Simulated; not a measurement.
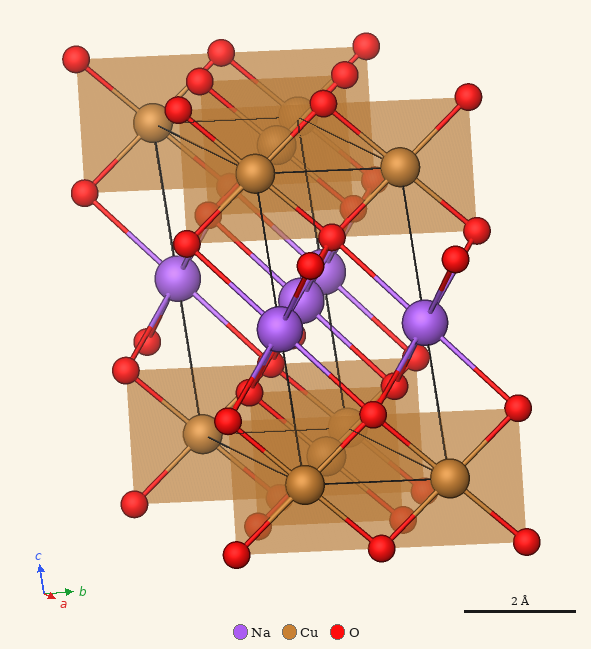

Crystal structure, polyhedral style, seen slightly off an axis. The conventional unit cell is outlined; an atom on or near a face, edge or corner is repeated at each equivalent position. A few atoms beyond the faces are included.

NaCuO2, space group C2/m (No. 12), a = 6.418 Å, b = 2.741 Å, c = 6.103 Å, α = 90.00°, β = 120.77°, γ = 90.00°. Source of the structure: a structure listed in the Materials Project. The cell was then strained or its atoms displaced on purpose. It was run through an electronic-structure code as a DFT input.

This one geometry was computed with an electronic-structure code (DFT, plane waves, PAW) at three levels of theory: PBE, HSE06 and r2SCAN. It was relaxed with r2SCAN and then strained.

> Which level gives the highest pressure at this volume, and what does that say about its equilibrium volume?

Highest: PBE (4.5 GPa), which points to the largest equilibrium volume. Lowest, with the smallest volume: HSE06 (-1.6 GPa) and r2SCAN (-1.2 GPa). Levels within 0.5 GPa of each other can't be told apart.

> How does the band gap change with the level of theory?

PBE: a gap of 0.50 eV, indirect; r2SCAN: a gap of 0.85 eV, indirect; HSE06: a gap of 2.50 eV, indirect.

> Collect the results in a table.

| level | cutoff (eV) | k-mesh of the run's cell | gap (eV) | pressure (GPa) |
| --- | --- | --- | --- | --- |
| PBE | 420 | 10×10×6 | 0.50 | 4.5 |
| HSE06 | 420 | 8×8×4 | 2.50 | -1.6 |
| r2SCAN | 500 | 10×10×6 | 0.85 | -1.2 |

Gaps are taken on the k-mesh, the band path or extra points of each run.

Wall times with 4 atoms in the input: PBE single point, 5.6 s; r2SCAN single point, 13 s; HSE06 single point, 2.8 min. They ran on 4 threads of Arm Neoverse N1. Launch command: `dft run input.yaml --threads 4 --pin off --max-ram 3686MiB --backend cpu --events-out ev --progress --plain --runs-dir out`. Each time covers all that its run computed. The hosts were shared with other jobs. The program was a development build.
